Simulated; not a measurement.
## Electronic structure of CaBe13 in real space

Input file:

```
crystal:
  lattice:
    - [0.0, 5.1326429893, 5.1326429893]
    - [5.1326429893, 0.0, 5.1326429893]
    - [5.1326429893, 5.1326429893, 0.0]
  atoms:
    - { symbol: Ca, position: [0.25, 0.25, 0.25] }
    - { symbol: Ca, position: [0.75, 0.75, 0.75] }
    - { symbol: Be, position: [0.0, 0.0, 0.0] }
    - { symbol: Be, position: [0.5, 0.5, 0.5] }
    - { symbol: Be, position: [0.06408455, 0.2885809, 0.93591545] }
    - { symbol: Be, position: [0.7885809, 0.56408455, 0.43591545] }
    - { symbol: Be, position: [0.56408455, 0.7885809, 0.2114191] }
    - { symbol: Be, position: [0.2114191, 0.56408455, 0.7885809] }
    - { symbol: Be, position: [0.7885809, 0.43591545, 0.2114191] }
    - { symbol: Be, position: [0.56408455, 0.43591545, 0.7885809] }
    - { symbol: Be, position: [0.2114191, 0.7885809, 0.43591545] }
    - { symbol: Be, position: [0.93591545, 0.06408455, 0.2885809] }
    - { symbol: Be, position: [0.2885809, 0.93591545, 0.06408455] }
    - { symbol: Be, position: [0.06408455, 0.7114191, 0.2885809] }
    - { symbol: Be, position: [0.06408455, 0.93591545, 0.7114191] }
    - { symbol: Be, position: [0.2885809, 0.7114191, 0.93591545] }
    - { symbol: Be, position: [0.7114191, 0.06408455, 0.93591545] }
    - { symbol: Be, position: [0.7114191, 0.2885809, 0.06408455] }
    - { symbol: Be, position: [0.93591545, 0.2885809, 0.7114191] }
    - { symbol: Be, position: [0.43591545, 0.7885809, 0.56408455] }
    - { symbol: Be, position: [0.43591545, 0.2114191, 0.7885809] }
    - { symbol: Be, position: [0.7885809, 0.2114191, 0.56408455] }
    - { symbol: Be, position: [0.43591545, 0.56408455, 0.2114191] }
    - { symbol: Be, position: [0.2114191, 0.43591545, 0.56408455] }
    - { symbol: Be, position: [0.56408455, 0.2114191, 0.43591545] }
    - { symbol: Be, position: [0.2885809, 0.06408455, 0.7114191] }
    - { symbol: Be, position: [0.93591545, 0.7114191, 0.06408455] }
    - { symbol: Be, position: [0.7114191, 0.93591545, 0.2885809] }
kpoints:
  mp_grid: { grid: [5, 5, 5] }
scf:
  occupations: { method: fermi_dirac, width: 0.05 }
hamiltonian:
  xc: pbe
  pseudopotentials: { kind: paw }
output:
  forces: true
  stress: true
  populations: true
  efg:
    quadrupole_moments_barn: { Ca: -0.0408, Be: 0.05288 }
    contact_densities: true
  write_density: true
  write_potential: true
  elf: true
  volumetric_format: npy
```

Command:

```sh
dft run input.yaml --threads 1 --pin off --max-ram 2560MiB --backend cpu --events-out ev --progress --plain --runs-dir out
```

Space group Fm-3c; a cell that goes back to a database of computed crystals (as listed there, or changed since), not necessarily the ambient phase.

All numbers below come from DFT, PBE, plane-wave PAW, default files, scalar-relativistic.

The density is the valence pseudo-density of a PAW calculation; it isn't the true density close to the nuclei.

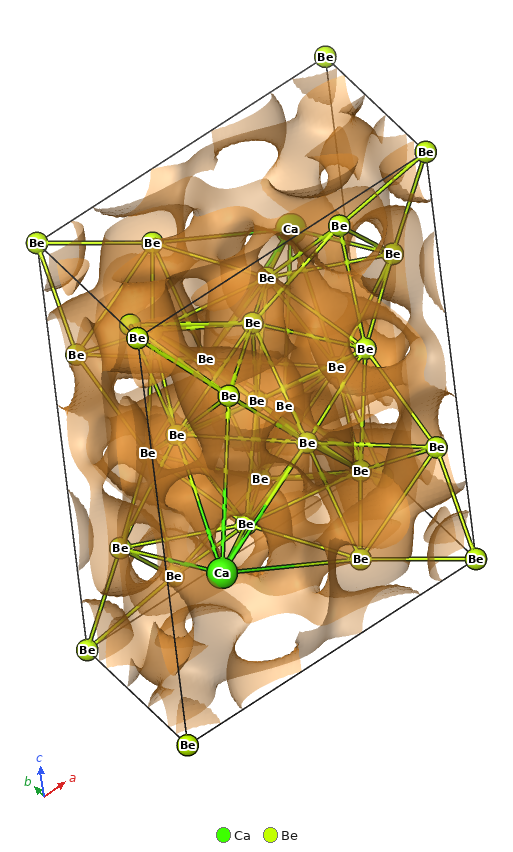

Figure 1. Isosurface of the ELF at 0.55 (orange), seen slightly off an axis. Only the valence region is drawn (cores and ρ < 0.01 e/Å³ removed). Sticks mark near contacts.

Question: Where are the electrons localised?

Answer: At this value the surface marks out one network that runs through the whole crystal, counted in one cell of 28 atoms. Any copies at cell faces, edges or corners count once.


Be–Be (2.15 Å): the ELF peaks at about 0.60 between the atoms. Ca–Be (3.03 Å): the ELF is about 0.15 at the midpoint (no shared electron pair shows on this line).

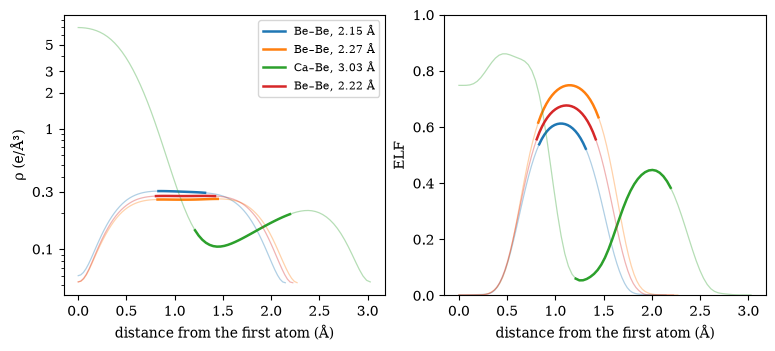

Figure 2. Valence pseudo-density and electron localisation function along straight lines between neighbouring atoms. Thin, pale parts lie inside the atomic spheres.

Question: What can be read from the curves?

Answer: Be–Be (2.15 Å): ρ is about 0.3 e/Å³ halfway; the ELF peaks at about 0.60 between the atoms.
Be–Be (2.27 Å): ρ at the midpoint is about 0.26 e/Å³; the ELF peaks at about 0.75 between the atoms.
Ca–Be (3.03 Å): ρ is about 0.11 e/Å³ halfway; the ELF is about 0.15 at the midpoint: no shared electron pair shows on this line.
Be–Be (2.22 Å): the density is about 0.28 e/Å³ at the midpoint; the ELF peaks at about 0.70 between the atoms.

Question: Metal or insulator at this level of theory?

Answer: It is metallic or semimetallic at this level of theory: no gap opens.

Time and hardware: the run behind this (28 atoms in its input) took 24 s of wall time on one thread of Arm Neoverse V1. The host was shared with other jobs. The program was a development build.
